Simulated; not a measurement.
## BaTiO3: single-point calculation

BaTiO3 (5 atoms in the cell), computed with DFT, PBEsol, plane waves, PAW, no spin polarisation.

The structure derives from an entry of the Crystallography Open Database. The geometry comes from this level: r2SCAN. It belongs to a series of runs on one base structure; here: drawn settings. Figures and captions count atoms from 1; the log counts them from 0 in places.

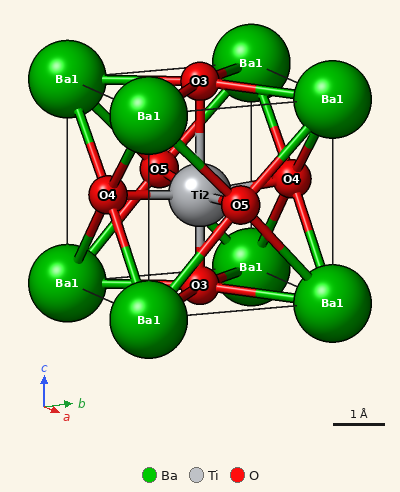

*The structure (ball-and-stick view of the cell of the calculation, seen slightly off an axis; atoms are numbered from 1 in the order of the input).*

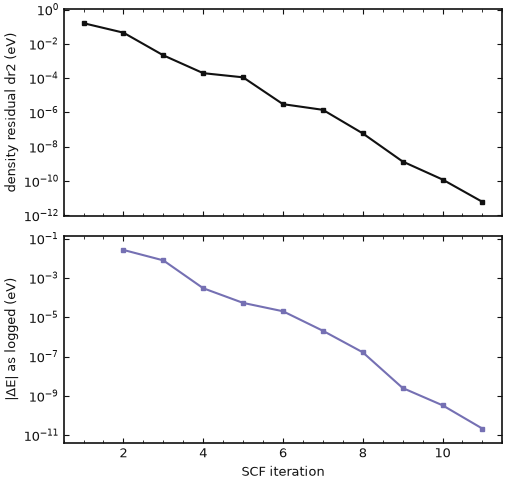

*Convergence of the self-consistent field: density residual dr2 and size of the energy change against the SCF iteration.*

The residual falls at every step.

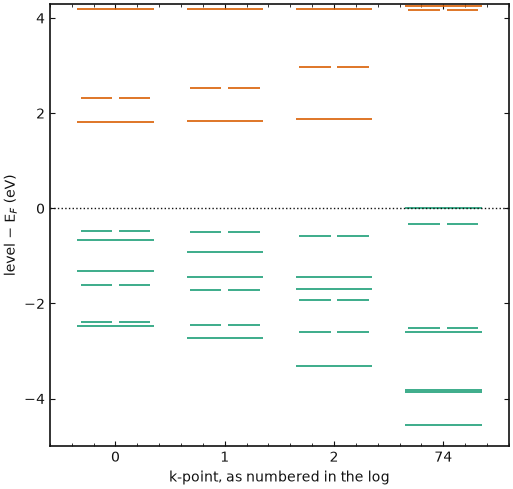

*Kohn–Sham levels near the Fermi level (dotted) at the few k-points that the log prints; levels within 0.02 eV of each other stand side by side.*

Among these points the highest filled and lowest empty levels are 1.82 eV apart, which is the gap on the mesh.

These pictures come from the run below.

Input file:
```yaml
crystal:
  lattice:
    - [3.9723652526, 0.0, 0.0]
    - [0.0, 3.9723652526, 0.0]
    - [0.0, 0.0, 4.1122285626]
  atoms:
    - { symbol: Ba, position: [0.0, 0.0, -0.0043576161] }
    - { symbol: Ti, position: [0.5, 0.5, 0.4775258081] }
    - { symbol: O, position: [0.5, 0.5, 0.0345450385] }
    - { symbol: O, position: [0.5, 0.0, 0.5176433848] }
    - { symbol: O, position: [0.0, 0.5, 0.5176433848] }
kpoints:
  mp_grid: { grid: [8, 8, 8] }
hamiltonian:
  xc: pbesol
scf:
  occupations: { method: fixed }
output:
  optics:
    e_range: [0, 20]
    de: 0.05
    sigma: 0.05
    scissors: 0.6
    scheme: gaussian
    bands: scf
```

Launched with:
```bash
dft run input.yaml --threads 4 --pin off --max-ram 5529MiB --backend cpu --events-out ev --progress --plain --runs-dir out
```

Log:
```
Engine: dft, aarch64-unknown-linux-gnu
Pseudopotentials: kind: paw
Pseudopotential: Ba, paw, valence charge 10, recommended cutoff 420 eV (normal), Ba.paw
Pseudopotential: Ti, paw, valence charge 12, recommended cutoff 420 eV (normal), Ti.paw
Pseudopotential: O, paw, valence charge 6, recommended cutoff 420 eV (normal), O.paw
Functional definition: PBEsol
  exchange = pbesol_x
  correlation = pbesol_c
Crystal: 5 atoms, lattice volume = 64.890 Å³
Basis set: ecut = 420 eV, 1293 PW (Γ)
Bands: 25, of which v1, the nominal top of the filled ones, is band 20 counted from 1 (19 counted from 0)
Symmetry: 8 space group operations
Space group: P4mm (ITA 99), of the structure as read, at distance tolerance 4.0e-5 Å
k-points: 75 of 512 (time reversal used)
Non-local potential: Ba, projectors of the file, l = 0: 3, l = 1: 2, l = 2: 2, l = 3: 2
Non-local potential: Ti, projectors of the file, l = 0: 3, l = 1: 2, l = 2: 3, l = 3: 1
Non-local potential: O, projectors of the file, l = 0: 2, l = 1: 2, l = 2: 1
PAW form: soft (Blöchl's): semilocal exchange-correlation on the pseudo side does not see the compensation charge
PAW frozen core: Ba, regenerated for the run's functional, and the local potential with it (the file was generated under x = pbe(κ = 0.804, μ = 0.2195149727645171), c = pbe(β = 0.06672455060314922))
PAW frozen core: Ti, regenerated for the run's functional, and the local potential with it (the file was generated under x = pbe(κ = 0.804, μ = 0.2195149727645171), c = pbe(β = 0.06672455060314922))
PAW frozen core: O, regenerated for the run's functional, and the local potential with it (the file was generated under x = pbe(κ = 0.804, μ = 0.2195149727645171), c = pbe(β = 0.06672455060314922))
PAW one-centre angular grid: Ba, 194 points (default); XC on 64 Gauss nodes
PAW one-centre angular grid: Ti, 590 points (default); XC on 64 Gauss nodes
PAW one-centre angular grid: O, 110 points (default); XC on 64 Gauss nodes
Initial density: superposition of atomic densities (neutral atoms: chi_scale 0, normalization atom), corrected by the library's trained network
Initial wavefunctions: pseudopotential atomic-orbital guess
Functional: x = pbesol(κ = 0.804, μ = 0.12345679012345678), c = pbesol(β = 0.046)
SCF iter   1: F=—  HF=-10027.498159 eV  |F-HF|=—  |Δ(HF+E_count)|=         —  Δρ=1.69e-2  dr2=1.60e-1  ethr=1.77e-3  ⟨swp⟩=4.5  Hψ=7954  notcnv=0  defer=161
preconditioner: auto → Resta (q_TF=auto, 2.517 Å⁻¹)  ε∞=5.7  [insulator: Δε(μ)=1.624 eV  Ē_g=12.005 eV  n_scr=18 (ndim 8)  ℏωp=26.1 eV  f_vac=0.000  ε∞_Penn≈5.7]
SCF iter   2: F=—  HF=-10027.471452 eV  |F-HF|=—  |Δ(HF+E_count)|=   2.67e-2  Δρ=8.35e-3  dr2=4.49e-2  ethr=4.00e-4  ⟨swp⟩=2.1  Hψ=3431  notcnv=0  defer=166
SCF iter   3: F=—  HF=-10027.463586 eV  |F-HF|=—  |Δ(HF+E_count)|=   7.87e-3  Δρ=1.89e-3  dr2=2.15e-3  ethr=1.12e-4  ⟨swp⟩=2.6  Hψ=2738  notcnv=0  defer=182
SCF iter   4: F=—  HF=-10027.463285 eV  |F-HF|=—  |Δ(HF+E_count)|=   3.01e-4  Δρ=6.53e-4  dr2=1.96e-4  ethr=5.36e-6  ⟨swp⟩=2.1  Hψ=3445  notcnv=0  defer=219
SCF iter   5: F=—  HF=-10027.463339 eV  |F-HF|=—  |Δ(HF+E_count)|=   5.41e-5  Δρ=4.53e-4  dr2=1.12e-4  ethr=4.91e-7  ⟨swp⟩=2.4  Hψ=3030  notcnv=0  defer=220
SCF iter   6: F=—  HF=-10027.463319 eV  |F-HF|=—  |Δ(HF+E_count)|=   2.03e-5  Δρ=7.00e-5  dr2=3.06e-6  ethr=2.79e-7  ⟨swp⟩=2.0  Hψ=2814  notcnv=0  defer=76
SCF iter   7: F=—  HF=-10027.463321 eV  |F-HF|=—  |Δ(HF+E_count)|=   2.07e-6  Δρ=4.60e-5  dr2=1.43e-6  ethr=7.64e-9  ⟨swp⟩=2.0  Hψ=3210  notcnv=0  defer=75
SCF iter   8: F=—  HF=-10027.463321 eV  |F-HF|=—  |Δ(HF+E_count)|=   1.66e-7  Δρ=1.01e-5  dr2=6.05e-8  ethr=3.56e-9  ⟨swp⟩=2.4  Hψ=2547  notcnv=0  defer=75
SCF iter   9: F=—  HF=-10027.463321 eV  |F-HF|=—  |Δ(HF+E_count)|=   2.54e-9  Δρ=1.48e-6  dr2=1.39e-9  ethr=1.51e-10  ⟨swp⟩=2.0  Hψ=2879  notcnv=0  defer=75
SCF iter  10: F=—  HF=-10027.463321 eV  |F-HF|=—  |Δ(HF+E_count)|=  3.35e-10  Δρ=4.47e-7  dr2=1.24e-10  ethr=3.47e-12  ⟨swp⟩=2.1  Hψ=3101  notcnv=0  defer=75
SCF iter  11: F=-10027.463321 eV  HF=-10027.463321 eV  |F-HF|=7.28e-12  |Δ(HF+E_count)|=  2.18e-11  Δρ=9.04e-8  dr2=6.18e-12  ethr=1.00e-12  ⟨swp⟩=8.8  Hψ=9352  notcnv=0
SCF 1 converged in 11 iterations: F = -10027.463321 eV  dr2 = 6.18e-12
  greatest PAW one-centre occupation: 0.999 electrons in one spin orbital (limit 2), on the Ti atom at site 1 (counted from 0), in its partial waves of l = 0
Optics k sum: 0 of 75 k-points
Optics k sum: 4 of 75 k-points
Optics k sum: 8 of 75 k-points
Optics k sum: 12 of 75 k-points
Optics k sum: 15 of 75 k-points
Optics k sum: 19 of 75 k-points
Optics k sum: 23 of 75 k-points
Optics k sum: 27 of 75 k-points
Optics k sum: 30 of 75 k-points
Optics k sum: 34 of 75 k-points
Optics k sum: 38 of 75 k-points
Optics k sum: 42 of 75 k-points
Optics k sum: 45 of 75 k-points
Optics k sum: 49 of 75 k-points
Optics k sum: 53 of 75 k-points
Optics k sum: 57 of 75 k-points
Optics k sum: 60 of 75 k-points
Optics k sum: 64 of 75 k-points
Optics k sum: 68 of 75 k-points
Optics k sum: 72 of 75 k-points
Optics k sum: 75 of 75 k-points
Optics k sum: 0 of 75 k-points
Optics k sum: 4 of 75 k-points
Optics k sum: 8 of 75 k-points
Optics k sum: 12 of 75 k-points
Optics k sum: 15 of 75 k-points
Optics k sum: 19 of 75 k-points
Optics k sum: 23 of 75 k-points
Optics k sum: 27 of 75 k-points
Optics k sum: 30 of 75 k-points
Optics k sum: 34 of 75 k-points
Optics k sum: 38 of 75 k-points
Optics k sum: 42 of 75 k-points
Optics k sum: 45 of 75 k-points
Optics k sum: 49 of 75 k-points
Optics k sum: 53 of 75 k-points
Optics k sum: 57 of 75 k-points
Optics k sum: 60 of 75 k-points
Optics k sum: 64 of 75 k-points
Optics k sum: 68 of 75 k-points
Optics k sum: 72 of 75 k-points
Optics k sum: 75 of 75 k-points
SCF converged after 11 iterations
Free energy (F): -10027.463321 eV
Harris-Foulkes:  -10027.463321 eV  (|F-HF|=7.28e-12)
Internal energy: -10027.463321 eV  (E = F + TS)
E sigma→0 (E₀):  -10027.463321 eV
Fermi energy:    10.152284 eV
--- Per-component energies (eV) ---
  E_band       = -149.960772
  E_kinetic    = 967.212271
  E_local      = -2129.269443  (includes V_loc(G=0)·N_el)
  E_nonlocal   = 207.150706
  E_hartree    = 828.702028
  E_xc         = -485.916156
  E_vxc        = -542.639168  (∫ρ·V_xc dr)
  E_paw        = -6616.882346  (= ΣΔE_a)
  E_vpaw       = -309.826554  (= ΣTr[D̂ρ^β])
  E_aug_tail   = 0.007407  (compensation charges beyond the density's cutoff)
  E_ewald      = -2798.864469
  E_core_change = 0.396681  (= ΣΔE_core)
  E_smearing   = -0.000000  (= −TS)
  E_closure    = 0.000000  (closes the sum)
  Σ components = -10027.463321   (vs F -10027.463321, Δ=0.00e0)
--- Band table (eV; the first three rows and the last of 75) ---
  k-point 0: bands = ["-46.0662", "-22.5091", "-22.4026", "-22.4026", "-14.6683", "-6.7416", "-6.1221", "-6.0034", "0.1066", "0.1688", "0.1688", "7.6733", "7.7566", "7.7566", "8.5486", "8.5486", "8.8346", "9.4877", "9.6834", "9.6834", "11.9753", "12.4787", "12.4787", "14.3373", "14.4963"]
  k-point 1: bands = ["-46.0661", "-22.5149", "-22.4024", "-22.4024", "-14.6541", "-6.7482", "-6.1223", "-5.9995", "0.1797", "0.1876", "0.1876", "7.4221", "7.7081", "7.7081", "8.4311", "8.4311", "8.7169", "9.2241", "9.6517", "9.6517", "11.9918", "12.6732", "12.6732", "14.3344", "14.8341"]
  k-point 2: bands = ["-46.0659", "-22.5288", "-22.4018", "-22.4018", "-14.6193", "-6.8035", "-6.0761", "-5.9900", "0.2338", "0.2338", "0.3549", "6.8435", "7.5625", "7.5625", "8.2187", "8.2187", "8.4578", "8.7052", "9.5662", "9.5662", "12.0326", "13.1206", "13.1206", "14.3327", "15.5052"]
  k-point 74: bands = ["-46.0636", "-22.5413", "-22.4548", "-22.4548", "-14.4089", "-6.0073", "-5.7676", "-5.7676", "-0.6193", "-0.6193", "-0.4610", "5.5987", "6.2892", "6.3334", "7.5484", "7.6292", "7.6292", "9.8179", "9.8179", "10.1523", "14.3257", "14.3257", "14.3949", "16.3989", "16.6831"]
```

File optics_head.txt:
```
# E[eV]	eps2_xx	eps2_yy	eps2_zz	eps2_xy	eps2_xz	eps2_yz	eps1_xx	eps1_yy	eps1_zz	eps1_xy	eps1_xz	eps1_yz	loss_summed_bands_xx	loss_summed_bands_yy	loss_summed_bands_zz
# format = dft-optics/6
# eps_inf(xx yy zz) = 4.151714 4.151714 3.728784
# eps_inf_bands = summed_by_request
# eps_inf_summed_bands(xx yy zz) = 4.151714 4.151714 3.728784
# k_sum = mesh_cells
# eps2_relative_error = 0.0024
# eps_inf_relative_error = 0.0037
# f_sum_n_eff(xx yy zz) = 7.529806 7.529806 7.612413 of n_electrons = 40.000000
# f_sum_n_eff_momentum_only(xx yy zz) = 5.942360 5.942360 5.994599
# loss_f_sum_n_eff(xx yy zz) = 8.063693 8.063693 8.125080
# perfect_screening_sum(xx yy zz) = 0.759136 0.759136 0.731816
# perfect_screening_sum_on_rows(xx yy zz) = 0.759174 0.759174 0.731488
# the maxima of the summed bands' own loss function (the loss_summed_bands columns) are measured between the rows too: peak_sampling_summed_bands says what part of their heights the rows count for, and missed_extrema_summed_bands lists those of which they count for under four fifths, the half width
# peak_sampling_summed_bands_xx(least_part_sampled least_sampled_at_ev n_extrema n_missed) = 9.268099e-1 17.62165018378042 28 0
# peak_sampling_summed_bands_yy(least_part_sampled least_sampled_at_ev n_extrema n_missed) = 9.268099e-1 17.621650183780417 28 0
# peak_sampling_summed_bands_zz(least_part_sampled least_sampled_at_ev n_extrema n_missed) = 9.025018e-1 12.170192348268731 24 0
# n_bands = 25
# the loss_summed_bands columns' heights are not shown to be converged in n_bands (the SCF's count)
# valid_up_to_ev = 5.262853
# loss_band_truncation_warned_of = loss_summed_bands_xx loss_summed_bands_yy loss_summed_bands_zz
# least_direct_gap_ev = 2.291835e0 at k(fractional) = 0.000000 0.000000 0.000000, k_point = 0, channel = 0, bands = 19 20 (counted from 0)
# evaluated_top_ev = 64.800000
# all_electron_strengths = true
```

Key numbers:

- outcome: converged
- space group (tolerance 0.01 Å): P4mm (99)
- electrons treated: 40
- free energy: −10027.4633 eV
- Fermi energy: 10.152 eV
- gap on the k-point mesh: 1.82 eV
- hardware: 4 threads of Arm Neoverse V2, 24 GiB of memory available, shared host
- wall time: 23 s (CPU time 87 s)
- peak memory: 0.91 GiB

Notes:

Settings noted for this run: drawn settings.
